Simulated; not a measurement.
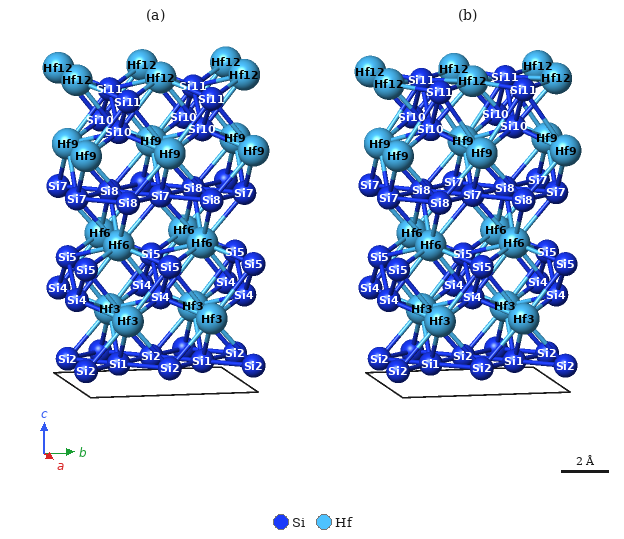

The structure of a slab of composition HfSi2 (cut from the Cmcm phase) before (left) and after (right) a constrained relaxation, at one scale.

Style: ball-and-stick. Shown: the 2 × 2 repeat of the cell, outlined in the plane, without the vacuum, slightly off an axis.

Case: clean slab, lower half held. The slab is the (0 1 0) face of HfSi2. 6 atoms are held fixed.

These are results of DFT PBEsol, scalar-relativistic, plane waves, PAW, not measurements.

Input file:
```yaml
crystal:
  lattice:
    - [3.6361020336, 0.0, 0.0]
    - [0.0, 3.6500013929, 0.0]
    - [0.0, 0.0, 29.2637679697]
  atoms:
    - { symbol: Si, position: [0.25, 0.5, 0.2904615704] }
    - { symbol: Si, position: [0.75, 0.0, 0.2906767548] }
    - { symbol: Hf, position: [0.75, 0.5, 0.3617964773] }
    - { symbol: Si, position: [0.25, 0.0, 0.3860681022] }
    - { symbol: Si, position: [0.75, 0.0, 0.4401685139] }
    - { symbol: Hf, position: [0.25, 0.5, 0.4644401388] }
    - { symbol: Si, position: [0.25, 0.0, 0.5355598612] }
    - { symbol: Si, position: [0.75, 0.5, 0.5357750457] }
    - { symbol: Hf, position: [0.75, 0.0, 0.6068947681] }
    - { symbol: Si, position: [0.25, 0.5, 0.631166393] }
    - { symbol: Si, position: [0.75, 0.5, 0.6852668047] }
    - { symbol: Hf, position: [0.25, 0.0, 0.7095384296] }
basis:
  ecutwfc: 420
kpoints:
  mp_grid: { grid: [8, 8, 1] }
hamiltonian:
  xc: pbesol
scf:
  occupations: { method: gaussian, width: 0.1 }
output:
  forces: true
  eigenvalues: true
  write_density: true
  write_potential: true
  elf: true
  volumetric_format: npy
relax:
  adjacent_minimum: "off"
  f_tol: 0.03
  max_steps: 70
  constraints: [{ sites: [0, 1, 2, 3, 4, 5] }]
efield:
  axis: 3
  dipole_correction: true
  ramp_width: 0.04
```

Command:
```bash
dft run input.yaml --threads 4 --pin off --max-ram 10240MiB --backend cpu --events-out ev --progress --plain --runs-dir out
```

### What changed between the two?

The largest move is that of Si11, 0.40 Å along the normal (+c). By element the largest moves are Si 0.40 Å, Hf 0.16 Å. The lattice vectors keep their values. Some distances before and after: Hf9–Si11 2.931 → 3.246 Å, Si10–Hf12 2.931 → 2.712 Å, Si10–Si11 2.411 → 2.600 Å, Hf9–Hf12 3.511 → 3.366 Å. Bond angles that change, for instance: Si11–Hf12–Si11 149.2° → 173.4°, Si10–Hf12–Si11 102.5° → 115.7°, Si10–Hf12–Si10 77.0° → 84.6°. After 5 accepted moves (6 points after the start) the energy has fallen by 0.230 eV per cell of the calculation. The largest force component left free by the constraints goes from 1.2 to 0.028 eV/Å. The line search rejected the trial step at point 5 of the run, counted from 0.
